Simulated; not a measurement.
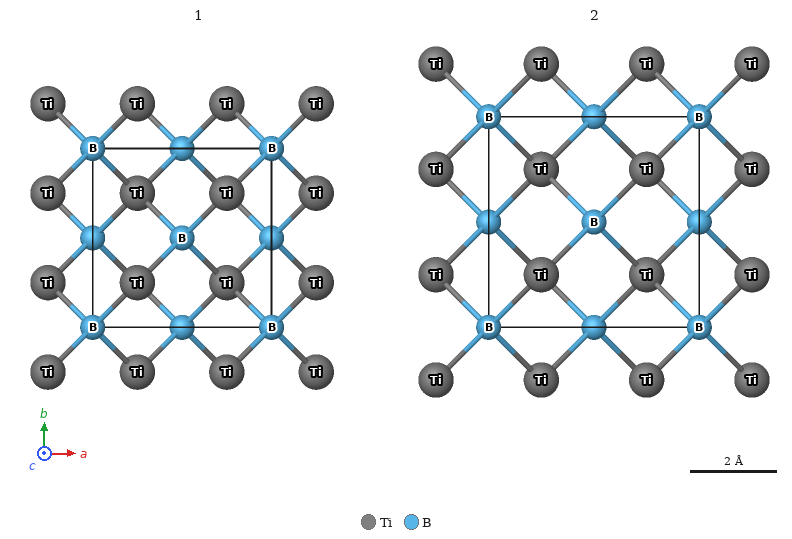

Two geometries of solid TiB (set up in F-43m) (coarse preliminary run), drawn at one scale. One is the start of a relaxation, the other its converged end. The picture is a ball-and-stick view of the conventional cell (4 times the calculation's cell), seen along the c axis. Lengths and directions refer to the drawn axes.

Theory: DFT r2SCAN, scalar-relativistic, plane waves, PAW. (plane-wave cutoff 500 eV; k-point mesh 8 × 8 × 8; occupations gaussian; smearing width 0.1 eV; no spin polarisation; cell and atoms relaxed; force threshold 0.05 eV/Å; at most 80 steps)

Q: Which one is relaxed?

A: Structure 2 is the relaxed one. Over 4 accepted moves (5 points after the start) the energy falls by 1555 meV per atom. All forces vanish by symmetry, so only the cell relaxes. The pressure goes from 121.06 to 0.36 GPa. The SCF was repeated once at an unchanged geometry on a basis and grid sized afresh for the cell, which shifted the energy by 6.8 meV per atom at most. The atoms keep their places relative to the cell (all moves are under 0.005 Å). The drawn cell changes as follows: a = b = c 4.202 → 4.948 Å (+17.8 %); the volume changes by +63.3 %. Near-neighbour distances that change, for instance: Ti–Ti 2.971 → 3.499 Å, B–Ti 1.820 → 2.143 Å. The space group stays F-43m (No. 216). Cost: 17 s on 1 thread of Arm Neoverse V1 (shared host), peak memory 0.39 GiB.
